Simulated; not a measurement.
System: MgZnO₂, space group R-3m (No. 166).

Input of the run:
```
crystal:
  lattice:
    - [1.5028662907, 0.8676802575, 4.8697978963]
    - [-1.5028662907, 0.8676802575, 4.8697978963]
    - [0.0, -1.735360515, 4.8697978963]
  atoms:
    - { symbol: Mg, position: [0.0, 0.0, 0.0] }
    - { symbol: Zn, position: [0.5, 0.5, 0.5] }
    - { symbol: O, position: [0.2520772224, 0.2520772224, 0.2520772224] }
    - { symbol: O, position: [0.7479227776, 0.7479227776, 0.7479227776] }
kpoints:
  mp_grid: { grid: [8, 8, 8] }
hamiltonian:
  xc: pbesol
scf:
  occupations: { method: fixed }
phonons:
  method: dfpt
  dielectric: true
  qpoints: [[0, 0, 0]]
  rigid_motions: translations
```

Run as:
```bash
dft run input.yaml --threads 2 --pin off --max-ram 2211MiB --backend cpu --events-out ev --progress --plain --runs-dir out
```

Method: Born effective charges by linear response at the zone centre, in units of the proton charge, Cartesian axes of the given cell; DFT, PBEsol, plane waves, PAW. Level: PBEsol, no spin polarisation.

- periodic directions: 3
- potentials: PAW
- wave cutoff: 420 eV
- k mesh: 8×8×8

Predict the mean Born effective charge of each atom. The cases: Mg; Zn; O 1; O 2.

The largest in size is that of Zn, 2.23 e, and the charges add up to 0.00 e. Zn is the most anisotropic: its diagonal components run from 1.96 to 2.37 e.

| atom | mean Born effective charge (e) | Born charge xx (e) | Born charge zz (e) |
| --- | --- | --- | --- |
| Mg | 2.13 | 2.019 | 2.344 |
| Zn | 2.23 | 2.367 | 1.960 |
| O 1 | −2.18 | −2.193 | −2.152 |
| O 2 | −2.18 | −2.193 | −2.152 |

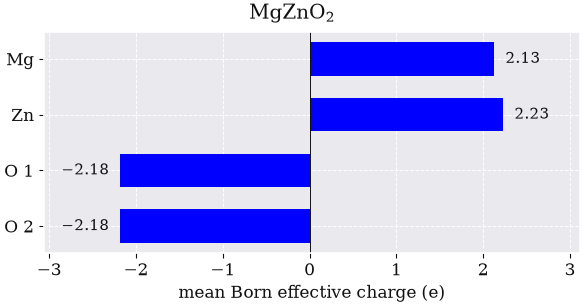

Timing: the PBEsol phonon run behind this took 98 s of wall time on 2 threads of Arm Neoverse V2, with a peak memory of 0.82 GiB. The host was shared with other jobs. The program was a development build.
